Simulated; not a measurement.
Run report: Nb₂N, geometry relaxation

System: Nb₂N (P-3m1, 3 atoms in the cell).
Method: DFT, PBE, plane waves, PAW, no spin polarisation.

The structure derives from a Materials Project entry. The run did not end well. Figures and captions count atoms from 1; the log counts them from 0 in places.

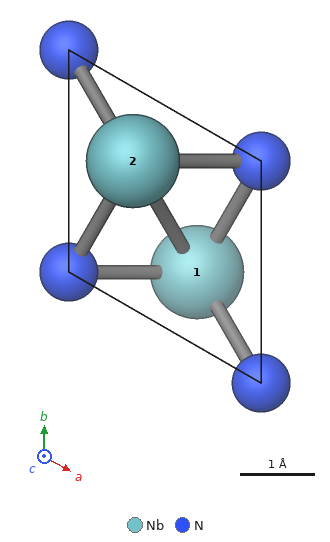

Fig. 1: The structure as given in the input (ball-and-stick view of the cell of the calculation, along the c axis; atoms are numbered from 1 in the order of the input). Near neighbours in the crystal (not all of them lie inside the picture): Nb has 3 N at 2.12 Å and 12 Nb at 2.93 to 3.04 Å; N has 6 Nb at 2.12 Å.

Input file
```yaml
crystal:
  lattice:
    - [3.0397168033, 0.0, 0.0]
    - [-1.5198584016, 2.6324719719, 0.0]
    - [0.0, 0.0, 4.7100458739]
  atoms:
    - { symbol: Nb, position: [0.6666666667, 0.3333333333, 0.2492620958] }
    - { symbol: Nb, position: [0.3333333333, 0.6666666667, 0.7507379042] }
    - { symbol: "N", position: [0.0, 0.0, 0.5] }
basis:
  ecutwfc: 420
kpoints:
  mp_grid: { grid: [18, 18, 10] }
hamiltonian:
  xc: pbe
scf:
  occupations: { method: gaussian, width: 0.1 }
  max_iter: 60
output:
  forces: true
  eigenvalues: true
  stress: true
relax:
  adjacent_minimum: "off"
  f_tol: 0.01
  max_steps: 2
  cell: { stress_tol: 0.1, fix: [volume] }
```

Launched with:
```bash
dft run input.yaml --threads 1 --pin off --max-ram 2560MiB --backend cpu --events-out ev --progress --plain --runs-dir out
```

Output
```
The last accepted step is kept in [file] (removed where the run ends without a failure and the disk answers)
Engine: dft, x86_64-unknown-linux-gnu
Pseudopotentials: kind: paw
Pseudopotential: Nb, paw, valence charge 13, recommended cutoff 420 eV (normal), Nb.paw
Pseudopotential: N, paw, valence charge 5, recommended cutoff 420 eV (normal), N.paw
Functional definition: PBE
  parameter kappa = 0.804
  parameter beta = 0.06672455060314922
  exchange = pbe_x(kappa = kappa, mu = beta*pi^2/3)
  correlation = pbe_c(beta = beta)
Crystal: 3 atoms, lattice volume = 37.690 Å³
Basis set: ecut = 420 eV, 747 PW (Γ), exchange–correlation on 48×48×64 points (8 copies of the dense FFT grid, shifted against one another)
Bands: 20, of which v1, the nominal top of the filled ones, is band 16 counted from 1 (15 counted from 0)
Symmetry: 12 space group operations
Space group: P-3m1 (ITA 164), of the structure as read, at distance tolerance 3.4e-5 Å
k-points: 330 of 3240
Non-local potential: Nb, projectors of the file, l = 0: 3, l = 1: 2, l = 2: 2, l = 3: 1
Non-local potential: N, projectors of the file, l = 0: 2, l = 1: 2, l = 2: 1
PAW form: soft (Blöchl's): semilocal exchange-correlation on the pseudo side does not see the compensation charge
PAW one-centre angular grid: Nb, 590 points (default); XC on 64 Gauss nodes
PAW one-centre angular grid: N, 110 points (default); XC on 64 Gauss nodes
Initial density: superposition of atomic densities (neutral atoms: chi_scale 0, normalization atom), corrected by the library's trained network
Initial wavefunctions: pseudopotential atomic-orbital guess
Functional: x = pbe(κ = 0.804, μ = 0.2195149727645171), c = pbe(β = 0.06672455060314922)
SCF iter   1: F=—  HF=-9490.725393 eV  |F-HF|=—  |Δ(HF+E_count)|=         —  Δρ=5.70e-3  dr2=7.15e-3  ethr=1.77e-3  ⟨swp⟩=5.0  Hψ=29145  notcnv=0
preconditioner: auto → none  [metal: Δε(μ)=0.004 eV  Ē_g=7.983 eV  σ=0.100 eV  W_gap=0.02  n_scr=8 (ndim 8)  ℏωp=23.4 eV  f_vac=0.000  D(μ)=1.22/eV (n_scr^D=8)  sad-step TF]
SCF iter   2: F=—  HF=-9490.724310 eV  |F-HF|=—  |Δ(HF+E_count)|=   1.08e-3  Δρ=3.35e-3  dr2=2.87e-3  ethr=2.31e-5  ⟨swp⟩=1.0  Hψ=9243  notcnv=0
SCF iter   3: F=—  HF=-9490.724160 eV  |F-HF|=—  |Δ(HF+E_count)|=   1.50e-4  Δρ=7.30e-4  dr2=4.09e-4  ethr=9.25e-6  ⟨swp⟩=2.3  Hψ=9480  notcnv=0
SCF iter   4: F=—  HF=-9490.724080 eV  |F-HF|=—  |Δ(HF+E_count)|=   8.03e-5  Δρ=2.16e-4  dr2=3.37e-5  ethr=1.32e-6  ⟨swp⟩=2.0  Hψ=9452  notcnv=0
SCF iter   5: F=—  HF=-9490.724085 eV  |F-HF|=—  |Δ(HF+E_count)|=   4.95e-6  Δρ=6.28e-5  dr2=1.08e-6  ethr=1.09e-7  ⟨swp⟩=2.1  Hψ=9614  notcnv=0
SCF iter   6: F=-9490.724085 eV  HF=-9490.724085 eV  |F-HF|=1.23e-8  |Δ(HF+E_count)|=   4.45e-8  Δρ=1.43e-5  dr2=2.49e-8  ethr=3.23e-10  ⟨swp⟩=4.0  Hψ=27135  notcnv=0
SCF 1 converged in 6 iterations: F = -9490.724085 eV  dr2 = 2.49e-8
  greatest PAW one-centre occupation: 0.998 electrons in one spin orbital (limit 2), on the Nb atom at site 1 (counted from 0), in its partial waves of l = 0
relax step   1: F+E_penalty+E_count = -9490.72408514 eV  Δ(F+E_penalty+E_count) = +0.000e0 eV  max|allowed force component| = 2.637e-1 eV/Å  Δτ_max = 0.0000 Å  P = +27.678 GPa  Ω = 37.690 Å³  fix = [volume]  reactions: volume +27.678 GPa  (6 SCF iters, dr2 threshold 1.00e-7 eV, accepted)
Basis set: ecut = 420 eV, 735 PW (Γ), exchange–correlation on 48×48×64 points (8 copies of the dense FFT grid, shifted against one another)
Initial density: handed on by an earlier stage of this run
Initial wavefunctions: those handed on with the density
iter 1 solved again at ethr=2.05e-5 eV; its pass at ethr=3.10e-3 eV (dr2=6.35e-3 eV) is discarded
SCF iter   1: F=—  HF=-9490.725778 eV  |F-HF|=—  |Δ(HF+E_count)|=         —  Δρ=3.05e-3  dr2=6.27e-3  ethr=2.05e-5  ⟨swp⟩=2.1  Hψ=37752  notcnv=0
preconditioner: auto → none  [metal: Δε(μ)=0.003 eV  Ē_g=7.926 eV  σ=0.100 eV  W_gap=0.02  n_scr=8 (ndim 8)  ℏωp=23.4 eV  f_vac=0.000  D(μ)=1.31/eV (n_scr^D=8)]
SCF iter   2: F=—  HF=-9490.724730 eV  |F-HF|=—  |Δ(HF+E_count)|=   1.05e-3  Δρ=1.04e-3  dr2=5.56e-4  ethr=2.02e-5  ⟨swp⟩=2.0  Hψ=9061  notcnv=0
SCF iter   3: F=—  HF=-9490.724595 eV  |F-HF|=—  |Δ(HF+E_count)|=   1.35e-4  Δρ=5.45e-4  dr2=6.83e-5  ethr=1.79e-6  ⟨swp⟩=2.0  Hψ=10509  notcnv=0
SCF iter   4: F=—  HF=-9490.724603 eV  |F-HF|=—  |Δ(HF+E_count)|=   8.24e-6  Δρ=2.15e-4  dr2=6.27e-6  ethr=2.20e-7  ⟨swp⟩=2.1  Hψ=7827  notcnv=0
SCF iter   5: F=—  HF=-9490.724603 eV  |F-HF|=—  |Δ(HF+E_count)|=   2.04e-7  Δρ=3.22e-5  dr2=1.38e-7  ethr=2.02e-8  ⟨swp⟩=1.1  Hψ=6760  notcnv=0
SCF iter   6: F=—  HF=-9490.724604 eV  |F-HF|=—  |Δ(HF+E_count)|=   8.92e-7  Δρ=3.30e-6  dr2=1.14e-9  ethr=4.45e-10  ⟨swp⟩=2.8  Hψ=12090  notcnv=0
SCF iter   7: F=-9490.724604 eV  HF=-9490.724604 eV  |F-HF|=2.36e-11  |Δ(HF+E_count)|=  7.24e-10  Δρ=2.43e-7  dr2=3.07e-11  ethr=1.00e-12  ⟨swp⟩=4.1  Hψ=22855  notcnv=0
SCF 2 converged in 7 iterations: F = -9490.724604 eV  dr2 = 3.07e-11
relax step   2: F+E_penalty+E_count = -9490.72460392 eV  Δ(F+E_penalty+E_count) = -5.188e-4 eV  max|allowed force component| = 1.810e-1 eV/Å  Δτ_max = 0.0140 Å  P = +26.730 GPa  Ω = 37.690 Å³  energy of the carried Pulay correction = +2.034e-17 eV  fix = [volume]  reactions: volume +26.730 GPa  (7 SCF iters, accepted)
```

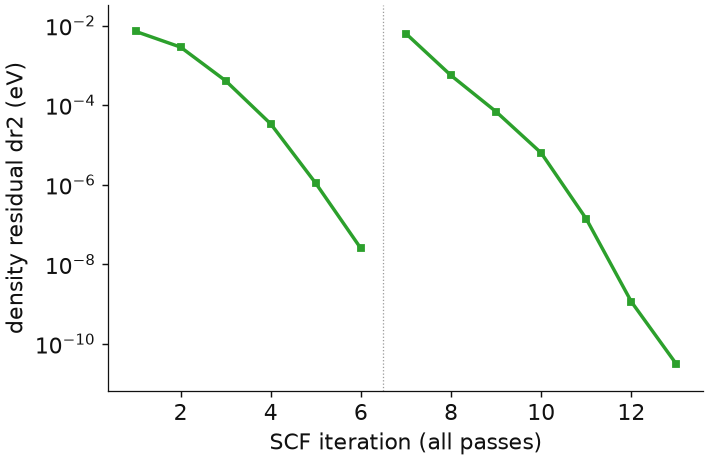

Fig. 2: Convergence of the self-consistent field: density residual dr2 against the SCF iteration. The dotted lines part the SCF passes of the relaxation: geometry steps, rejected trials and re-solves on a re-selected basis. The passes take 6 and 7 iterations.

```
Step failed. What follows is not a result of the run: it is the report of the last solve that finished, which converged after 7 SCF iterations.
Free energy (F): -9490.724604 eV
Harris-Foulkes:  -9490.724604 eV  (|F-HF|=2.36e-11)
Internal energy: -9490.718040 eV  (E = F + TS)
E sigma→0 (E₀):  -9490.721322 eV
Entropy (-TS):   -0.006564 eV (-2.188 meV/atom)
Fermi energy:    20.167380 eV
--- Per-component energies (eV) ---
  E_band       = -58.625687
  E_kinetic    = 931.212785
  E_local      = -1438.677820  (includes V_loc(G=0)·N_el)
  E_nonlocal   = 282.730189
  E_hartree    = 454.150931
  E_xc         = -415.682168
  E_vxc        = -508.431759  (∫ρ·V_xc dr)
  E_paw        = -6273.699637  (= ΣΔE_a)
  E_vpaw       = -233.761120  (= ΣTr[D̂ρ^β])
  E_aug_tail   = 0.000114  (compensation charges beyond the density's cutoff)
  E_ewald      = -3030.752434
  E_smearing   = -0.006564  (= −TS)
  E_closure    = -0.000000  (closes the sum)
  Σ components = -9490.724604   (vs F -9490.724604, Δ=0.00e0)
--- Forces (eV/Å), atoms counted from 1 ---
  atom   1  Nb    -0.00000000     0.00000000     0.18101251
  atom   2  Nb     0.00000000    -0.00000000    -0.18101251
  atom   3  N      0.00000000    -0.00000000     0.00000000
  max |Σ_I F_I| component: 1.85e-17 eV/Å
--- Stress (GPa, compression-positive) ---
       25.765020       0.000000      -0.000000
       -0.000000      25.765020       0.000000
       -0.000000       0.000000      27.881810
  P = ⅓ Tr σ = 26.4706 GPa (264.706 kbar)
--- Band table (eV; the first three rows and the last of 330) ---
  k-point 0: bands = ["-35.2233", "-34.9671", "-12.0951", "-10.9249", "-10.9249", "-10.7364", "-10.7364", "-10.5637", "3.5863", "12.3909", "14.1102", "14.1102", "16.9916", "19.6013", "19.8654", "19.8654", "20.2476", "20.2476", "20.6653", "21.2885"]
  k-point 1: bands = ["-35.2172", "-34.9735", "-12.0613", "-10.9205", "-10.9205", "-10.7409", "-10.7409", "-10.6046", "3.6085", "12.3706", "14.0890", "14.0890", "17.0547", "19.3881", "19.7383", "19.7383", "20.3365", "20.3365", "20.9214", "21.5008"]
  k-point 2: bands = ["-35.1994", "-34.9921", "-11.9629", "-10.9076", "-10.9076", "-10.7540", "-10.7540", "-10.7216", "3.6668", "12.3171", "14.0345", "14.0345", "17.2254", "19.0362", "19.4518", "19.4518", "20.6813", "20.6813", "21.3889", "21.9329"]
  k-point 329: bands = ["-34.9675", "-34.9675", "-11.7388", "-11.7388", "-11.5914", "-11.4467", "-10.7974", "-10.7974", "4.0751", "13.0590", "13.0590", "14.1215", "17.8583", "18.7126", "18.7126", "20.7099", "20.9141", "20.9141", "24.2027", "24.2027"]
End of that report.
this run last wrote the structure of step 2 to [file]
Error: variable-cell relaxation did not converge after 2 steps: max|allowed force component| = 1.81e-1 eV/Å (threshold 1.0e-2), largest principal stress residual = 1.41e0 GPa on the free part of the cell (threshold 1.0e-1). Raise `relax.max_steps` over both its present limit and 2, loosen the thresholds, or start from a cell closer to the target (`relax.cell.p_target` or `relax.cell.sigma_target`). Where this run's directory can be resumed (`checkpoint.write`), a resume goes on for up to `relax.max_steps` more
```

Trajectory as extended XYZ (Å, eV, eV/Å), 2 frames, from step=1 to step=2
```
3
Lattice="3.0397 0.0000 0.0000 -1.5199 2.6325 0.0000 0.0000 0.0000 4.7100" Properties=species:S:1:pos:R:3:forces:R:3 step=1 energy=-9490.72408 pressure_GPa=27.68
Nb    1.5199    0.8775    1.1740    0.0000   0.0000  -0.2637
Nb    0.0000    1.7550    3.5360    0.0000   0.0000   0.2637
N     0.0000    0.0000    2.3550    0.0000   0.0000   0.0000
3
Lattice="3.0434 0.0000 0.0000 -1.5217 2.6357 0.0000 0.0000 0.0000 4.6985" Properties=species:S:1:pos:R:3:forces:R:3 step=2 energy=-9490.72460 pressure_GPa=26.73
Nb    1.5217    0.8786    1.1572    0.0000   0.0000   0.1810
Nb    0.0000    1.7571    3.5414    0.0000   0.0000  -0.1810
N     0.0000    0.0000    2.3493    0.0000   0.0000   0.0000
```

Outcome

```csv
quantity,value
outcome,not converged
space group (tolerance 0.01 Å),P-3m1 (164)
final cell,"a = 3.043 Å, b = 3.043 Å, c = 4.699 Å, α = 90.00°, β = 90.00°, γ = 120.00°"
hardware,"1 thread of Intel Xeon @ 2.70GHz, 189 GiB of memory available, shared host"
wall time,24 s
peak memory,0.51 GiB
```

The input was spoiled on purpose: too few relaxation steps (`relax.max_steps`). The optimiser stops before the forces are small. The run did not converge: “variable-cell relaxation did not converge after 2 steps: max|allowed force component| = 1.81e-1 eV/Å (threshold 1.0e-2), largest principal stress residual = 1.41e0 GPa on the free part of the cell (threshold 1.0e-1). Raise `relax.max_steps` over both its present limit and 2, loosen the thresholds, or start from a cell closer to the target (`relax.cell.p_target` or `relax.cell.sigma_target`) …” Its last values are not results.
